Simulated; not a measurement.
System: MgO, space group Fm-3m (No. 225).

The given structure:
```yaml
crystal:
  lattice:
    - [0.00000, 2.13515, 2.13515]
    - [2.13515, 0.00000, 2.13515]
    - [2.13515, 2.13515, 0.00000]
  atoms:
    - { symbol: Mg, position: [0.00000, 0.00000, 0.00000] }
    - { symbol: O, position: [0.50000, 0.50000, 0.50000] }
```

Computed with an electronic-structure code: all atoms of one element of a crystal moved along a line, all else fixed, by plane-wave density functional theory with PAW datasets, free energies less that of the undisturbed cell; scalar-relativistic. Level: LDA, no spin polarisation.

- wave cutoff: 420 eV
- k mesh: 6×6×6
- occupations: Gaussian
- smearing width: 0.05 eV
- k shift: (0, 0, 0) (mesh steps)
- start: as given
- moved element: Mg
- direction: (0, 0, −1) (Cartesian unit vector)

The points at displacement −0.225, −0.075, 0.15 and 0.3 follow from computed ones by symmetry.

Predict the energy change and force along the direction (sum over moved atoms) against displacement. The displacement takes the values −0.3000, −0.2250, −0.1500, −0.0750, 0.0000, 0.0375, 0.0750, 0.1125, 0.1500, 0.1875, 0.2250, 0.2625, 0.3000 Å.

The energy rises on both sides of the starting structure, which is therefore the lowest of these points. The energy change is 0.2480 eV/cell at displacement −0.3000 Å and 0.2480 eV/cell at 0.3000 Å; the lowest computed point is at displacement 0.0000 Å (0.0000 eV/cell), in a single well. The force along the direction (sum over moved atoms) falls from 2.15 eV/Å at displacement −0.3000 Å to −2.15 eV/Å at 0.3000 Å, and changes sign near 0.000 Å. The harmonic force constant k (E = k x²/2 near the start) is 3.94 eV/Å².

```tsv
displacement (Å)	energy change (eV/cell)	force along the direction (sum over moved atoms) (eV/Å)
-0.3000	0.2480	2.15
-0.2250	0.1216	1.28
-0.1500	0.0486	0.70
-0.0750	0.0113	0.31
0.0000	0.0000	0.00
0.0375	0.0028	-0.15
0.0750	0.0113	-0.31
0.1125	0.0263	-0.49
0.1500	0.0486	-0.70
0.1875	0.0797	-0.96
0.2250	0.1216	-1.28
0.2625	0.1767	-1.67
0.3000	0.2480	-2.15
```

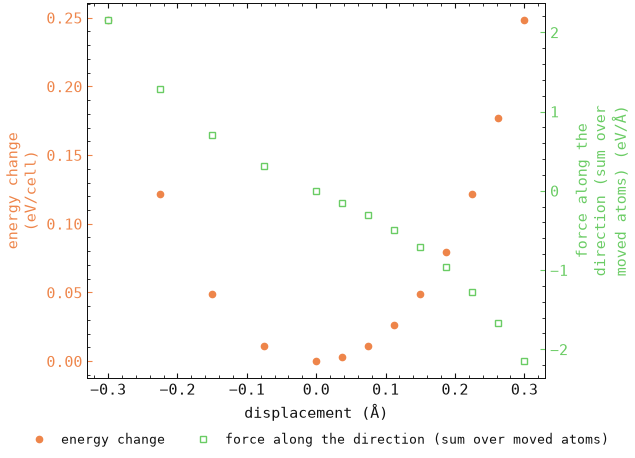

Limits of the calculation: coarse k mesh; reference crystal is not relaxed.

Timing: 9 of the runs behind this (LDA single point; inputs of 2 atoms) took 0.34 to 2.3 s of wall time each (median 0.53 s), on one thread of Intel Xeon 6975P-C (Granite Rapids). Launch command: `dft run input.yaml --threads 1 --pin off --max-ram 2560MiB --backend cpu --events-out ev --progress --plain --runs-dir out`. The hosts were shared, so the times are rough. The program was a development build.
